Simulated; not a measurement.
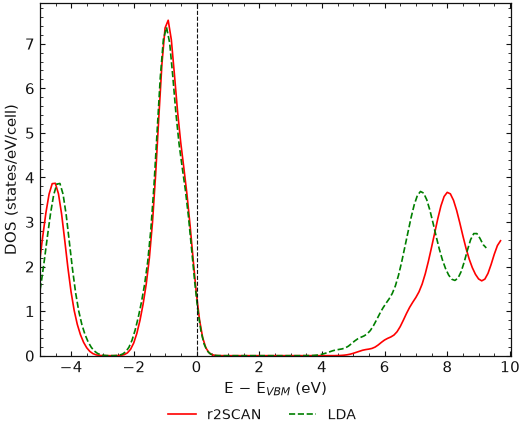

Total densities of states of CaH2O2, space group P-3m1, 5 atoms in the cell (a = 3.589 Å, c = 4.911 Å (hexagonal axes)), by two methods on the same cell. The DOS curves are built from the levels of the k mesh with Gaussians 0.55 eV wide, which also blur the band edges; ripples of that width can come from the mesh. Each is counted from its own valence-band top.

How do the methods compare?

r2SCAN gives a gap of 4.86 eV and LDA gives a gap of 3.96 eV.

Settings. r2SCAN: built-in PAW, no spin polarisation, no spin-orbit coupling, 9×9×6 k mesh, 500 eV cutoff, Fermi-Dirac smearing of 0.05 eV. LDA: built-in PAW, no spin polarisation, no spin-orbit coupling, 9×9×6 k mesh, 420 eV cutoff, Fermi-Dirac smearing of 0.05 eV.

Gaps are the smallest over all k points computed. The PAW data sets were made with another functional. LDA, GGA and most meta-GGA functionals understate gaps.

Wall time of the runs with 5 atoms in the input: LDA band structure, 7.2 s on one thread of Intel Xeon at 2.3 GHz; r2SCAN band structure, 12 s on 2 threads of Intel Xeon at 2.7 GHz. Each time covers all that its run computed. The hosts were shared, so the times are rough. The program was a development build.
